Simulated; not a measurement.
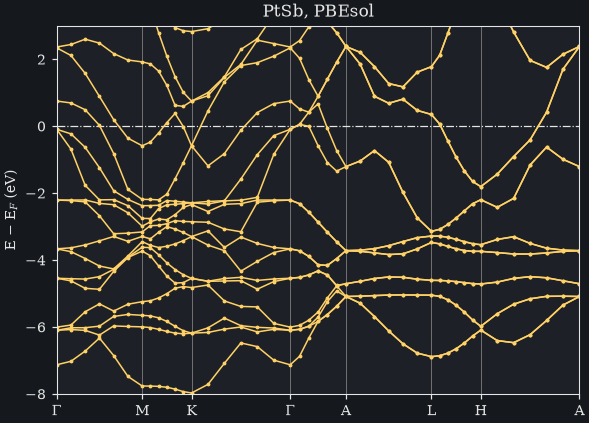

Band structure. Energies are counted from the Fermi level. The path runs straight from each named point to the next. The path has few k points, so lines between them are rough.

System: NiAs-type PtSb, space group P6_3/mmc (No. 194), 4 atoms in the cell; a = 4.120 Å, c = 5.470 Å (hexagonal axes).

PBEsol, all-electron LAPW, no spin polarisation, no spin-orbit coupling, 8×8×5 k mesh, Fermi-Dirac smearing of 0.05 eV.

**Is there a gap at the Fermi level?**

A metal: bands cross the Fermi level along this path.

**Which levels at A lie nearest to the Fermi level?**

At A the nearest levels lie 1.21 eV below and 2.38 eV above the Fermi level.

Spin-orbit coupling is left out, which matters for Pt and Sb. The cell is at 4 GPa in this functional. Bands are joined in order of energy, so crossings between the computed points show as kinks or gaps.

Cost: the PBEsol band structure behind this (4 atoms in its input) took 57 s of wall time on 2 threads of AMD EPYC (Zen 3), with a peak memory of 0.63 GiB. The host was shared, so the time is rough. The program was a development build.
